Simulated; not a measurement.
WS2: single-point calculation (part 2 of 2)

Continued. System: WS2 (slab, 27 atoms in the cell). Method: DFT PBE+D3(BJ), scalar-relativistic, plane waves, PAW, no spin polarisation; cutoff 420 eV, 2×2×1 k-mesh, Gaussian smearing of 0.05 eV. The structure derives from an entry of the Crystallography Open Database. It belongs to a series of runs on one base structure; here: the slab at its places in the relaxed adsorbed structure.

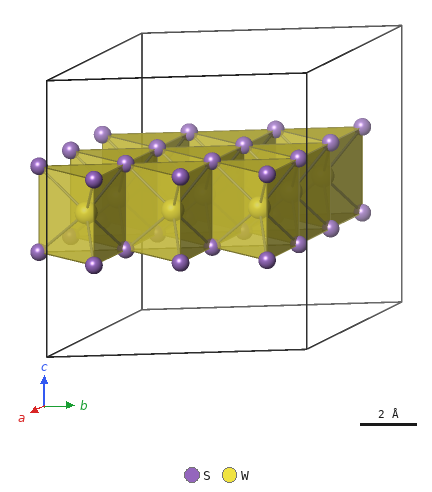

The structure as given in the input (polyhedral view of the cell of the calculation, with the vacuum cut short, seen slightly off an axis; polyhedra are completed across the faces of the cell). An atom can appear more than once, as a periodic image.

Output, continued
```
  k-point 0: bands = ["-75.4411", "-75.4275", "-75.4274", "-75.4273", "-75.4267", "-75.4266", "-75.4265", "-75.4199", "-75.4199", "-39.8290", "-39.8289", "-39.8288", "-39.8285", "-39.8283", "-39.8283", "-39.8256", "-39.8256", "-39.7908", "-39.7905", "-39.7399", "-39.6899", "-39.6897", "-39.6897", "-39.6892", "-39.6892", "-39.6892", "-39.6642", "-39.6641", "-39.6205", "-39.6204", "-39.6203", "-39.6202", "-39.6201", "-39.6200", "-39.5562", "-39.5562", "-16.3515", "-14.8343", "-14.8342", "-14.8328", "-14.8298", "-14.8296", "-14.8294", "-14.7195", "-14.1628", "-14.1625", "-14.1616", "-14.1614", "-14.1608", "-14.1596", "-13.8240", "-13.8239", "-13.7572", "-13.7571", "-7.9434", "-7.3457", "-7.3455", "-7.3323", "-7.3309", "-7.3308", "-7.3295", "-7.3294", "-7.3275", "-6.9205", "-6.9204", "-6.0815", "-6.0803", "-6.0801", "-6.0800", "-6.0799", "-6.0786", "-6.0483", "-6.0450", "-6.0323", "-6.0321", "-6.0319", "-6.0308", "-6.0304", "-6.0302", "-5.4110", "-5.4110", "-4.8083", "-4.8083", "-4.5687", "-4.5677", "-4.5673", "-4.5654", "-4.5650", "-4.5646", "-4.3233", "-4.3233", "-3.9508", "-3.9507", "-3.7180", "-3.4964", "-3.4957", "-3.4943", "-3.4912", "-3.4908", "-3.4899", "-3.0759", "-3.0758", "-3.0584", "-3.0583", "-3.0573", "-3.0559", "-3.0551", "-3.0496", "-2.7612", "-2.7600", "-2.7599", "-2.7593", "-2.7587", "-2.7581", "-1.6578", "-1.5145", "-1.5120", "0.4158", "0.4158", "1.0612", "1.0621", "1.0626", "1.0650", "1.0664", "1.0669", "1.1064", "1.1068", "1.1075", "1.1103", "1.1105", "1.1110", "1.4298", "1.4299", "1.5594", "1.5594", "1.7703", "1.7724", "2.1494", "2.1532", "2.1544", "2.1556", "2.1570", "2.1584", "2.5594"]
  k-point 1: bands = ["-75.4367", "-75.4362", "-75.4294", "-75.4293", "-75.4228", "-75.4226", "-75.4220", "-75.4220", "-75.4218", "-39.9167", "-39.8719", "-39.8718", "-39.8717", "-39.8716", "-39.7672", "-39.7670", "-39.7233", "-39.7230", "-39.6980", "-39.6979", "-39.6884", "-39.6883", "-39.6881", "-39.6879", "-39.6730", "-39.6729", "-39.6725", "-39.6724", "-39.6723", "-39.6484", "-39.6484", "-39.6414", "-39.6272", "-39.6269", "-39.5777", "-39.5776", "-15.8993", "-15.8972", "-15.1284", "-15.1279", "-14.5503", "-14.5496", "-14.2631", "-14.2617", "-14.1815", "-14.1808", "-14.1778", "-14.1772", "-14.1539", "-13.9330", "-13.9146", "-13.9137", "-13.9127", "-13.9124", "-8.0648", "-7.5185", "-7.5173", "-7.5166", "-7.5158", "-7.4218", "-7.4210", "-6.8671", "-6.8662", "-6.8067", "-6.8064", "-6.8050", "-6.8044", "-6.7379", "-6.1313", "-6.1306", "-5.9739", "-5.7977", "-5.7974", "-5.7959", "-5.7946", "-5.5075", "-5.5044", "-5.3362", "-5.3306", "-5.0533", "-5.0533", "-5.0510", "-5.0495", "-4.9937", "-4.9914", "-4.9116", "-4.7255", "-4.7238", "-4.3128", "-4.3103", "-4.3100", "-4.3097", "-3.8911", "-3.8879", "-3.7613", "-3.7608", "-3.7143", "-3.6940", "-3.6899", "-3.5501", "-3.5489", "-3.5464", "-3.5460", "-2.9419", "-2.9383", "-2.9002", "-2.8996", "-2.7216", "-2.4652", "-2.3956", "-2.3921", "-2.1260", "-2.1231", "-2.1210", "-2.1209", "-1.9466", "-1.9439", "0.4758", "0.4791", "0.8234", "0.8262", "1.0660", "1.0669", "1.0686", "1.0711", "1.2301", "1.2338", "1.3204", "1.3240", "1.3370", "1.3384", "1.4479", "1.5080", "1.5094", "1.8586", "1.8772", "1.8773", "1.8787", "1.8789", "2.1382", "2.1406", "2.1483", "2.1497", "2.1523"]
  k-point 2: bands = ["-75.4367", "-75.4362", "-75.4294", "-75.4293", "-75.4228", "-75.4226", "-75.4220", "-75.4219", "-75.4219", "-39.9167", "-39.8719", "-39.8718", "-39.8717", "-39.8716", "-39.7672", "-39.7670", "-39.7234", "-39.7230", "-39.6980", "-39.6979", "-39.6883", "-39.6882", "-39.6881", "-39.6880", "-39.6730", "-39.6728", "-39.6724", "-39.6723", "-39.6723", "-39.6486", "-39.6482", "-39.6414", "-39.6272", "-39.6269", "-39.5777", "-39.5776", "-15.8992", "-15.8973", "-15.1285", "-15.1279", "-14.5504", "-14.5495", "-14.2631", "-14.2617", "-14.1816", "-14.1807", "-14.1779", "-14.1771", "-14.1539", "-13.9330", "-13.9147", "-13.9134", "-13.9128", "-13.9124", "-8.0648", "-7.5184", "-7.5172", "-7.5170", "-7.5157", "-7.4220", "-7.4209", "-6.8670", "-6.8662", "-6.8068", "-6.8065", "-6.8049", "-6.8043", "-6.7379", "-6.1314", "-6.1306", "-5.9739", "-5.7976", "-5.7974", "-5.7960", "-5.7948", "-5.5075", "-5.5044", "-5.3361", "-5.3306", "-5.0533", "-5.0531", "-5.0512", "-5.0495", "-4.9937", "-4.9914", "-4.9116", "-4.7256", "-4.7236", "-4.3128", "-4.3103", "-4.3101", "-4.3095", "-3.8913", "-3.8876", "-3.7613", "-3.7608", "-3.7143", "-3.6937", "-3.6901", "-3.5497", "-3.5494", "-3.5464", "-3.5458", "-2.9422", "-2.9379", "-2.9002", "-2.8996", "-2.7216", "-2.4652", "-2.3956", "-2.3921", "-2.1262", "-2.1228", "-2.1212", "-2.1207", "-1.9466", "-1.9439", "0.4758", "0.4791", "0.8241", "0.8255", "1.0655", "1.0671", "1.0693", "1.0706", "1.2303", "1.2336", "1.3203", "1.3240", "1.3373", "1.3381", "1.4479", "1.5080", "1.5094", "1.8586", "1.8771", "1.8774", "1.8786", "1.8789", "2.1384", "2.1405", "2.1482", "2.1496", "2.1523"]
  k-point 3: bands = ["-75.4366", "-75.4362", "-75.4294", "-75.4293", "-75.4228", "-75.4226", "-75.4221", "-75.4219", "-75.4218", "-39.9167", "-39.8719", "-39.8718", "-39.8717", "-39.8716", "-39.7672", "-39.7670", "-39.7233", "-39.7230", "-39.6980", "-39.6979", "-39.6884", "-39.6883", "-39.6882", "-39.6879", "-39.6730", "-39.6729", "-39.6725", "-39.6723", "-39.6723", "-39.6485", "-39.6483", "-39.6414", "-39.6272", "-39.6269", "-39.5777", "-39.5776", "-15.8994", "-15.8972", "-15.1284", "-15.1279", "-14.5504", "-14.5495", "-14.2631", "-14.2617", "-14.1814", "-14.1809", "-14.1778", "-14.1772", "-14.1539", "-13.9329", "-13.9144", "-13.9139", "-13.9128", "-13.9124", "-8.0648", "-7.5186", "-7.5170", "-7.5166", "-7.5161", "-7.4220", "-7.4208", "-6.8671", "-6.8662", "-6.8067", "-6.8064", "-6.8050", "-6.8045", "-6.7379", "-6.1313", "-6.1307", "-5.9739", "-5.7979", "-5.7974", "-5.7958", "-5.7947", "-5.5075", "-5.5044", "-5.3362", "-5.3306", "-5.0534", "-5.0533", "-5.0509", "-5.0495", "-4.9937", "-4.9914", "-4.9116", "-4.7256", "-4.7236", "-4.3127", "-4.3102", "-4.3100", "-4.3099", "-3.8910", "-3.8879", "-3.7614", "-3.7608", "-3.7143", "-3.6940", "-3.6899", "-3.5502", "-3.5487", "-3.5465", "-3.5459", "-2.9418", "-2.9384", "-2.9001", "-2.8997", "-2.7216", "-2.4652", "-2.3956", "-2.3921", "-2.1257", "-2.1232", "-2.1211", "-2.1209", "-1.9467", "-1.9438", "0.4758", "0.4791", "0.8231", "0.8265", "1.0662", "1.0669", "1.0685", "1.0710", "1.2300", "1.2339", "1.3204", "1.3240", "1.3369", "1.3386", "1.4479", "1.5080", "1.5094", "1.8586", "1.8772", "1.8773", "1.8788", "1.8788", "2.1383", "2.1407", "2.1483", "2.1498", "2.1522"]
```

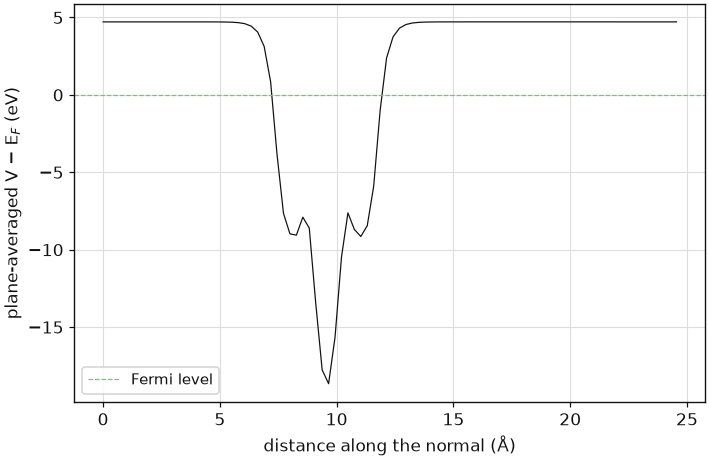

Plane average of the electrostatic potential energy of an electron across the cell, from the Fermi level. The vacuum level lies 4.72 eV above the Fermi level.

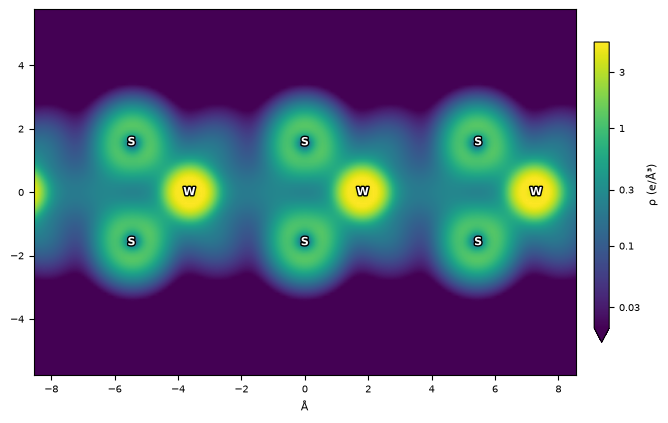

Valence pseudo-density on the (110) plane of the calculation cell, a cut from vacuum to vacuum. Atoms in the plane: S and W. W–S (2.41 Å): ρ at the midpoint is about 0.63 e/Å³. The density dies away to nearly zero in the vacuum. The plotted fields are those of the smooth pseudo-waves, so they aren't physical inside the PAW spheres.

Results in brief

- outcome: converged
- electrons treated: 234
- free energy: −109731.2064 eV
- vacuum level above the Fermi level, top face: 4.72 eV
- vacuum level above the Fermi level, bottom face: 4.71 eV
- Fermi energy: −0.548 eV
- gap on the k-point mesh: 1.93 eV
- vacuum level above the Fermi level (upper face): 4.72 eV
- largest force (length of the vector): 0.053 eV/Å
- wall time: 14 s (CPU time 55 s)
- peak memory: 5.2 GiB

Notes

Spin–orbit coupling is left out, which matters for W.

Hardware: 4 threads of Intel Xeon 6975P-C (Granite Rapids). The host was shared, and the program was a development build.
